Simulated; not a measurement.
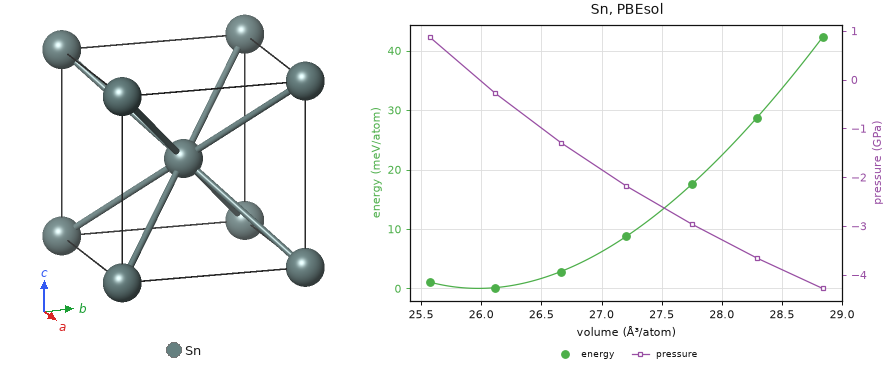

The figure shows the energy and pressure against volume for Sn, space group Im-3m (No. 229). The conventional cell is drawn beside the plot.

Cell as given: a = 3.282 Å, b = 3.282 Å, c = 3.282 Å, α = 109.47°, β = 109.47°, γ = 109.47°; 1 atom.

Computed with an electronic-structure code: plane-wave DFT, no spin polarisation; energies at scaled volumes of the given cell, shape and fractions fixed, counted from the fit's minimum, third-order Birch-Murnaghan fit. Level: PBEsol.

k mesh 10×10×10; occupations Fermi–Dirac; smearing width 0.05 eV; potentials built-in PAW; wave cutoff 420 eV; density cutoff 1680 eV.

> How stiff is the solid, and where is its volume at rest?

A third-order Birch–Murnaghan fit gives V0 = 25.98 Å³/atom, B0 = 52.6 GPa and B′ = 4.9.

> Read off the course of the pressure.

It falls from 0.87 GPa at volume 25.57 Å³/atom to −4.28 GPa at 28.84 Å³/atom, and changes sign near 25.98 Å³/atom.

Run time: a run of the PBEsol equation of state behind this needed 34 s of wall time on 2 threads of Intel Xeon at 2.5 GHz (Skylake/Cascade Lake). The host was shared with other jobs. The program was a development build.
